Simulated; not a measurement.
# Al: one change and its effect

System: Al (slab, 5 atoms in the cell).
Method of run A: DFT PBE, scalar-relativistic, plane waves, PAW, no spin polarisation.

The structure derives from an entry of the Crystallography Open Database. Text and figures count atoms from 1; the logs count them from 0 in places.

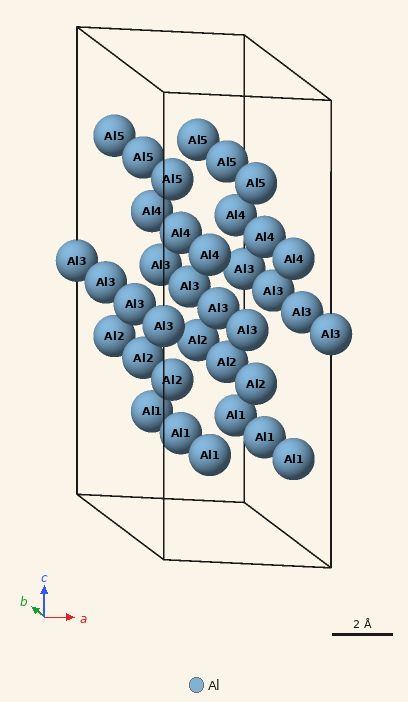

Fig. 1: The input geometry (spheres-only view of the 2 × 3 repeat of the cell, with the vacuum cut short, seen slightly off an axis; atoms are numbered from 1 in the order of the input). An atom can appear more than once, as a periodic image.

The input, run A:
```yaml
crystal:
  lattice:
    - [2.857151384, 0.0, 0.0]
    - [-1.428575692, 2.474365681, 0.0]
    - [0.0, 0.0, 24.331417345]
  atoms:
    - { symbol: Al, position: [0.6666666667, 0.3333333333, 0.3082434489] }
    - { symbol: Al, position: [0.3333333333, 0.6666666667, 0.4041217245] }
    - { symbol: Al, position: [0.0, 0.0, 0.5] }
    - { symbol: Al, position: [0.6666666667, 0.3333333333, 0.5958782755] }
    - { symbol: Al, position: [0.3333333333, 0.6666666667, 0.6917565511] }
basis:
  ecutwfc: 420
kpoints:
  mp_grid: { grid: [12, 12, 1] }
hamiltonian:
  xc: pbe
scf:
  occupations: { method: gaussian, width: 0.1 }
output:
  forces: true
  stress: true
  eigenvalues: true
efield:
  axis: 3
  dipole_correction: true
  ramp_width: 0.04
```

Command:
```bash
dft run input.yaml --threads 1 --pin off --max-ram 2560MiB --backend cpu --events-out ev --progress --plain --runs-dir out
```

Hardware: 1 thread of Arm Neoverse V1, 24 GiB of memory available, shared host.

Output, shortened to warnings, some set-up lines, iterations and results (run A):
```
Basis set: ecut = 420 eV, 3369 PW (Γ), exchange–correlation on 40×40×360 points (8 copies of the dense FFT grid, shifted against one another)
Symmetry: 6 space group operations
k-points: 19 of 144 (time reversal used)
Initial density: superposition of atomic densities (neutral atoms: chi_scale 0, normalization atom), corrected by the library's trained network
[...]
SCF iter   1: F=—  HF=-2686.804127 eV  |F-HF|=—  |Δ(HF+E_count)|=         —  Δρ=1.43e-3  dr2=6.02e-2  ethr=1.77e-3  p=0.000 e·Å  D=1.78e-14 V/Å  ΔV_dip=-0.00 eV  …
SCF iter   2: F=—  HF=-2686.800825 eV  |F-HF|=—  |Δ(HF+E_count)|=   3.30e-3  Δρ=4.91e-4  dr2=5.26e-3  ethr=4.01e-4  p=0.000 e·Å  D=2.79e-5 V/Å  ΔV_dip=-0.00 eV  …
SCF iter   3: F=—  HF=-2686.800754 eV  |F-HF|=—  |Δ(HF+E_count)|=   7.06e-5  Δρ=8.66e-5  dr2=4.99e-5  ethr=3.51e-5  p=0.000 e·Å  D=5.05e-6 V/Å  ΔV_dip=-0.00 eV  …
SCF iter   4: F=—  HF=-2686.800791 eV  |F-HF|=—  |Δ(HF+E_count)|=   3.66e-5  Δρ=1.50e-5  dr2=1.21e-6  ethr=3.32e-7  p=-0.000 e·Å  D=-2.23e-7 V/Å  ΔV_dip=0.00 eV  …
SCF iter   5: F=-2686.800792 eV  HF=-2686.800792 eV  |F-HF|=2.68e-9  |Δ(HF+E_count)|=   8.55e-7  Δρ=4.47e-6  dr2=9.19e-8  ethr=8.09e-9  p=0.000 e·Å  D=7.75e-7 V/Å  …
SCF iter   6: F=-2686.800792 eV  HF=-2686.800792 eV  |F-HF|=4.24e-9  |Δ(HF+E_count)|=   2.45e-8  Δρ=1.37e-6  dr2=1.45e-8  ethr=6.13e-10  p=-0.000 e·Å  D=-1.42e-7 V/Å  …
SCF 1 converged in 6 iterations: F = -2686.800792 eV  dr2 = 1.45e-8
SCF converged after 6 iterations
Free energy (F): -2686.800792 eV
Harris-Foulkes:  -2686.800792 eV  (|F-HF|=4.24e-9)
Internal energy: -2686.790031 eV  (E = F + TS)
E sigma→0 (E₀):  -2686.795411 eV
Entropy (-TS):   -0.010761 eV (-2.152 meV/atom)
Fermi energy:    1.705645 eV
Dipole field:    D = -0.000006 V/Å  (p = -0.000006 e·Å, saw-weighted, corrected)
Work function:   Φ+ = 4.1531 eV   Φ− = 4.1530 eV
Levels:          The Fermi level and band energies are counted from a zero that moves with the ramp; work functions are not
--- Per-component energies (eV) ---
  E_band       = -37.818781
  E_kinetic    = 110.127573
  E_local      = -3138.748492  (includes V_loc(G=0)·N_el)
  E_nonlocal   = 51.983124
  E_hartree    = 1549.434673
  E_xc         = -196.497043
  E_vxc        = -141.859566  (∫ρ·V_xc dr)
  E_paw        = -2336.540833  (= ΣΔE_a)
  E_vpaw       = -18.195710  (= ΣTr[D̂ρ^β])
  E_aug_tail   = -0.000011  (compensation charges beyond the density's cutoff)
  E_efield     = 0.000000  (sawtooth field / dipole correction)
  E_vefield    = 0.000000  (∫n·V_field dr)
  E_ewald      = 1273.450979
  E_smearing   = -0.010761  (= −TS)
  E_closure    = 0.000000  (closes the sum)
  Σ components = -2686.800792   (vs F -2686.800792, Δ=0.00e0)
--- Forces (eV/Å), atoms counted from 1 ---
  atom   1  Al     0.00000000    -0.00000000    -0.10633825
  atom   2  Al     0.00000000    -0.00000000     0.08690146
  atom   3  Al     0.00000000     0.00000000    -0.00000823
  atom   4  Al     0.00000000     0.00000000    -0.08688189
  atom   5  Al     0.00000000     0.00000000     0.10632533
  max |Σ_I F_I| component: 1.58e-6 eV/Å
--- Stress (GPa, compression-positive) ---
       -1.434567       0.000000      -0.000000
       -0.000000      -1.434567       0.000000
       -0.000000       0.000000       0.546064
  P = ⅓ Tr σ = -0.7744 GPa (-7.744 kbar)
```

For run B the input was changed thus:
```diff
-  mp_grid: { grid: [12, 12, 1] }
+  mp_grid: { grid: [2, 2, 1] }
```

Predict how the results change.

The free energy of run B is 509.6 meV per atom lower, which measures how much it depends on this numerical setting. The largest force goes from 0.106 to 1.110 eV/Å. The work function goes from 4.15 to 4.35 eV. The SCF takes 11 iterations against 6. The irreducible k-points go from 19 to 2.

Output, shortened to warnings, some set-up lines, iterations and results (run B):
```
Basis set: ecut = 420 eV, 3369 PW (Γ), exchange–correlation on 40×40×360 points (8 copies of the dense FFT grid, shifted against one another)
Symmetry: 6 space group operations
k-points: 2 of 4
Initial density: superposition of atomic densities (neutral atoms: chi_scale 0, normalization atom), corrected by the library's trained network
[...]
SCF iter   1: F=—  HF=-2689.591907 eV  |F-HF|=—  |Δ(HF+E_count)|=         —  Δρ=1.15e-2  dr2=1.42e0  ethr=1.77e-3  p=0.000 e·Å  D=1.78e-14 V/Å  ΔV_dip=-0.00 eV  …
SCF iter   2: F=—  HF=-2689.355782 eV  |F-HF|=—  |Δ(HF+E_count)|=   2.36e-1  Δρ=5.95e-3  dr2=1.05e-1  ethr=1.77e-3  p=-0.000 e·Å  D=-1.19e-4 V/Å  ΔV_dip=0.00 eV  …
SCF iter   3: F=—  HF=-2689.351290 eV  |F-HF|=—  |Δ(HF+E_count)|=   4.49e-3  Δρ=1.25e-3  dr2=4.38e-2  ethr=6.98e-4  p=-0.000 e·Å  D=-8.98e-5 V/Å  ΔV_dip=0.00 eV  …
SCF iter   4: F=—  HF=-2689.349349 eV  |F-HF|=—  |Δ(HF+E_count)|=   1.94e-3  Δρ=7.19e-4  dr2=4.12e-3  ethr=2.92e-4  p=-0.000 e·Å  D=-1.23e-4 V/Å  ΔV_dip=0.00 eV  …
SCF iter   5: F=—  HF=-2689.348995 eV  |F-HF|=—  |Δ(HF+E_count)|=   3.53e-4  Δρ=4.03e-4  dr2=1.55e-3  ethr=2.75e-5  p=-0.000 e·Å  D=-1.27e-4 V/Å  ΔV_dip=0.00 eV  …
SCF iter   6: F=—  HF=-2689.348977 eV  |F-HF|=—  |Δ(HF+E_count)|=   1.81e-5  Δρ=1.39e-4  dr2=1.42e-4  ethr=1.03e-5  p=-0.000 e·Å  D=-1.21e-4 V/Å  ΔV_dip=0.00 eV  …
SCF iter   7: F=—  HF=-2689.349001 eV  |F-HF|=—  |Δ(HF+E_count)|=   2.31e-5  Δρ=5.08e-5  dr2=3.19e-5  ethr=9.44e-7  p=-0.000 e·Å  D=-9.85e-5 V/Å  ΔV_dip=0.00 eV  …
SCF iter   8: F=—  HF=-2689.349037 eV  |F-HF|=—  |Δ(HF+E_count)|=   3.61e-5  Δρ=2.32e-5  dr2=9.04e-6  ethr=2.13e-7  p=-0.000 e·Å  D=-5.87e-5 V/Å  ΔV_dip=0.00 eV  …
SCF iter   9: F=—  HF=-2689.349037 eV  |F-HF|=—  |Δ(HF+E_count)|=   7.91e-7  Δρ=6.93e-6  dr2=1.32e-6  ethr=6.02e-8  p=-0.000 e·Å  D=-3.92e-5 V/Å  ΔV_dip=0.00 eV  …
SCF iter  10: F=—  HF=-2689.349037 eV  |F-HF|=—  |Δ(HF+E_count)|=   1.94e-8  Δρ=3.05e-6  dr2=2.15e-7  ethr=8.81e-9  p=-0.000 e·Å  D=-2.26e-5 V/Å  ΔV_dip=0.00 eV  …
SCF iter  11: F=-2689.349037 eV  HF=-2689.349037 eV  |F-HF|=1.62e-7  |Δ(HF+E_count)|=   1.45e-8  Δρ=1.69e-6  dr2=9.07e-8  ethr=6.67e-10  p=-0.000 e·Å  D=-1.29e-5 V/Å  …
SCF 1 converged in 11 iterations: F = -2689.349037 eV  dr2 = 9.07e-8
SCF converged after 11 iterations
Free energy (F): -2689.349037 eV
Harris-Foulkes:  -2689.349037 eV  (|F-HF|=1.62e-7)
Internal energy: -2689.307491 eV  (E = F + TS)
E sigma→0 (E₀):  -2689.328264 eV
Entropy (-TS):   -0.041546 eV (-8.309 meV/atom)
Fermi energy:    0.936548 eV
Dipole field:    D = 0.000392 V/Å  (p = 0.000373 e·Å, saw-weighted, corrected)
Work function:   Φ+ = 4.3474 eV   Φ− = 4.3569 eV
Levels:          The Fermi level and band energies are counted from a zero that moves with the ramp; work functions are not
--- Per-component energies (eV) ---
  E_band       = -31.347483
  E_kinetic    = 107.464623
  E_local      = -3148.350438  (includes V_loc(G=0)·N_el)
  E_nonlocal   = 53.239219
  E_hartree    = 1558.485140
  E_xc         = -196.868535
  E_vxc        = -142.271161  (∫ρ·V_xc dr)
  E_paw        = -2336.728469  (= ΣΔE_a)
  E_vpaw       = -18.401805  (= ΣTr[D̂ρ^β])
  E_aug_tail   = -0.000011  (compensation charges beyond the density's cutoff)
  E_efield     = 0.000000  (sawtooth field / dipole correction)
  E_vefield    = 0.000000  (∫n·V_field dr)
  E_ewald      = 1273.450979
  E_smearing   = -0.041546  (= −TS)
  E_closure    = 0.000000  (closes the sum)
  Σ components = -2689.349037   (vs F -2689.349037, Δ=0.00e0)
--- Forces (eV/Å), atoms counted from 1 ---
  atom   1  Al     0.00000000    -0.00000000     1.10947838
  atom   2  Al     0.00000000    -0.00000000     0.34654753
  atom   3  Al     0.00000000    -0.00000000     0.00002129
  atom   4  Al     0.00000000     0.00000000    -0.34650451
  atom   5  Al     0.00000000     0.00000000    -1.10969384
  max |Σ_I F_I| component: 1.51e-4 eV/Å
--- Stress (GPa, compression-positive) ---
        3.919015       0.000000       0.000000
        0.000000       3.919015       0.000000
        0.000000       0.000000     -11.151942
  P = ⅓ Tr σ = -1.1046 GPa (-11.046 kbar)
```

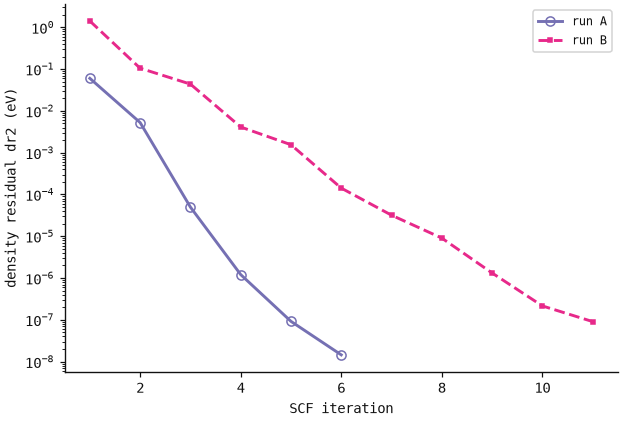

Fig. 2: Convergence of the two runs: density residual dr2 against the SCF iteration. Run A takes 6 iterations in all, and run B takes 11.

The two runs side by side:

| quantity | run A | run B |
| --- | --- | --- |
| outcome | converged | converged |
| free energy per atom (eV) | −537.3602 | −537.8698 |
| energy per atom, smearing taken to zero (eV) | −537.3591 | −537.8657 |
| gap on the mesh (eV) | 0.00 | 0.00 |
| work function (eV) | 4.15 | 4.35 |
| largest force (eV/Å) | 0.106 | 1.110 |
| SCF iterations | 6 | 11 |
| irreducible k-points | 19 | 2 |
| plane waves at Γ | 3369 | 3369 |
| wall time (shared host) | 4.7 s | 1.1 s |

For run B: The k-point mesh may be coarse for a cell of this size, so the results may not be converged.
